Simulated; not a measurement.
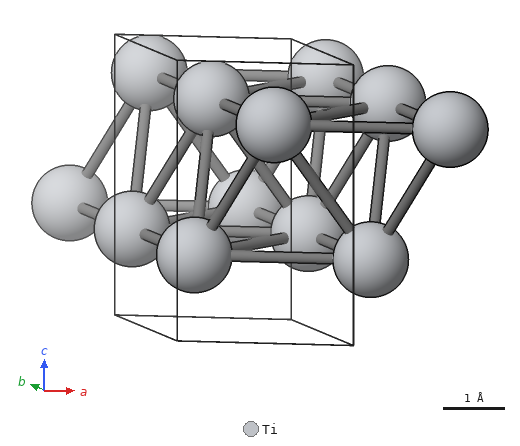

The starting point is a symmetric starting cell of Ti. Style: ball-and-stick. Shown: the cell of the calculation, repeated 2 × 3 × 1 with one cell outlined, slightly off an axis.

Theory: DFT r2SCAN, scalar-relativistic, plane waves, PAW. Settings: plane-wave cutoff 500 eV; k-point mesh 18 × 18 × 10; occupations gaussian; smearing width 0.1 eV; no spin polarisation.

The variant: The cell is strained by +3.8 % along c and −5.2 % across it (volume −6.7 %), the atoms keeping their fractional coordinates. No relaxation follows. The starting cell wasn't computed here and needn't be at equilibrium, so the pressure needn't be due to the change alone.

Q: What is the effect?

A: Among the bonded contacts that change: Ti–Ti 2.950 → 2.797 Å, Ti–Ti 2.897 → 2.920 Å. The space group stays P6_3/mmc (No. 194). The pressure is 6.2 GPa (not all of it need come from the change, since the unchanged cell can be under pressure at this level too). The principal stresses (compression positive) are −2.4 GPa along c and 10.4 GPa across it. All forces vanish by symmetry.

The changed structure in the same view:

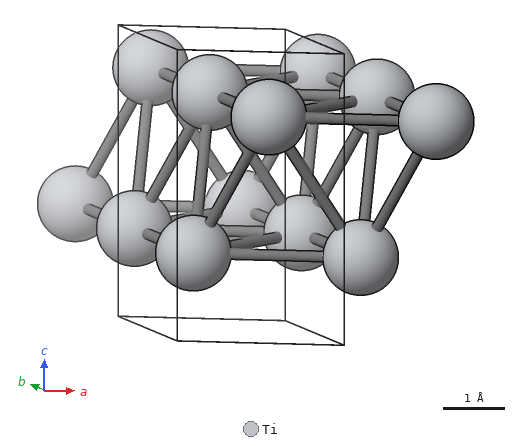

Cost: the r2SCAN single point behind this (2 atoms in its input) took 14 s (wall time) on one thread (processor not recorded). The program was a development build.
